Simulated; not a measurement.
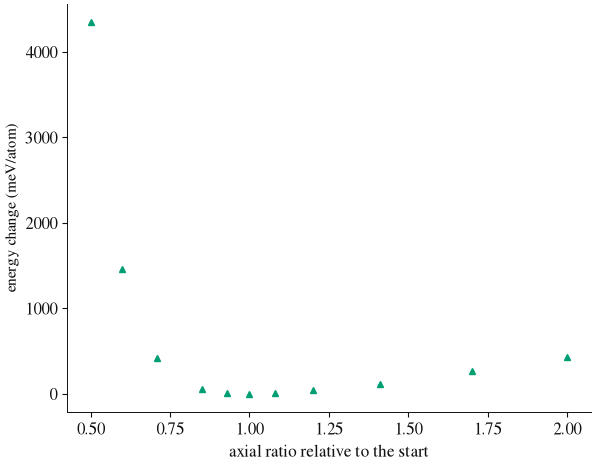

Plotted: energy change against relative axial ratio.

Computed with an electronic-structure code: deformation of a crystal at fixed volume, lengths along the axis scaled against those across it, fractional coordinates fixed, by plane-wave density functional theory with PAW datasets, free energies less that of the undisturbed cell, pressure positive in compression; scalar-relativistic. Level: PBE, no spin polarisation.

Question: For which of these solids was it computed?
A. KCl, Fm-3m (No. 225), 31.4 Å³/atom, path tetragonal
B. CdF₂, Fm-3m (No. 225), 13.0 Å³/atom, path trigonal
C. CsCl, Pm-3m (No. 221), 35.0 Å³/atom, path tetragonal

Answer: B, CdF₂: energy change from 0 meV/atom to 4347 meV/atom. The others give: KCl, energy change from 0 meV/atom to 987 meV/atom; CsCl, energy change from 0 meV/atom to 589 meV/atom.

For CdF₂, limits of the calculation: reference crystal is not relaxed.

For CsCl, limits of the calculation: reference crystal is not relaxed.

For KCl, limits of the calculation: reference crystal is not relaxed.

Timing: 37 of the runs behind this (PBE single point; inputs of 2 to 3 atoms) needed 1.7 to 3.6 s of wall time each (median 2.3 s), on one thread of Arm Neoverse V1 or Arm Neoverse V2. The hosts were shared, and the program was a development build.
